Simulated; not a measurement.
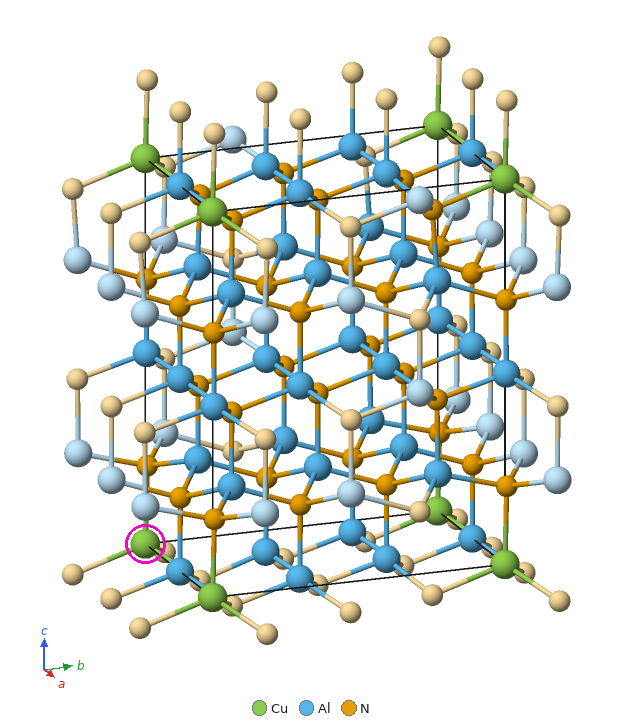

Shown here is a ball-and-stick view of the crystal, taken slightly off an axis. The parallelepiped is the cell (the run's own, in a reduced setting). Every bond is drawn to its end, so some atoms lie outside the box, in fainter colours.

Pairs joined by sticks: Al–N up to 2.38 Å, Cu–N up to 2.64 Å (cut-off distances).

The composition is Al23CuN24.

How many neighbours does Al have, and of what kind?

Answer. Each Al has four N in a tetrahedral arrangement.

What element is marked by the ring, and how is it coordinated?

Answer. It is the only copper atom in the cell, bonded to four N in a tetrahedral arrangement.

Describe the connectivity.

Answer. The bonds build a three-dimensional framework.

The structure comes from a structure as deposited in the Crystallography Open Database, repeated into a supercell with a point defect put in. The atoms were relaxed in a fixed cell with the program, DFT, PBE, plane-wave PAW, scalar-relativistic.

Time and hardware: the run behind this (48 atoms in its input) took 7.8 min of wall time on 4 threads of Arm Neoverse V2, with a peak memory of 3.1 GiB. The host was shared, so the time is rough. The program was a development build.
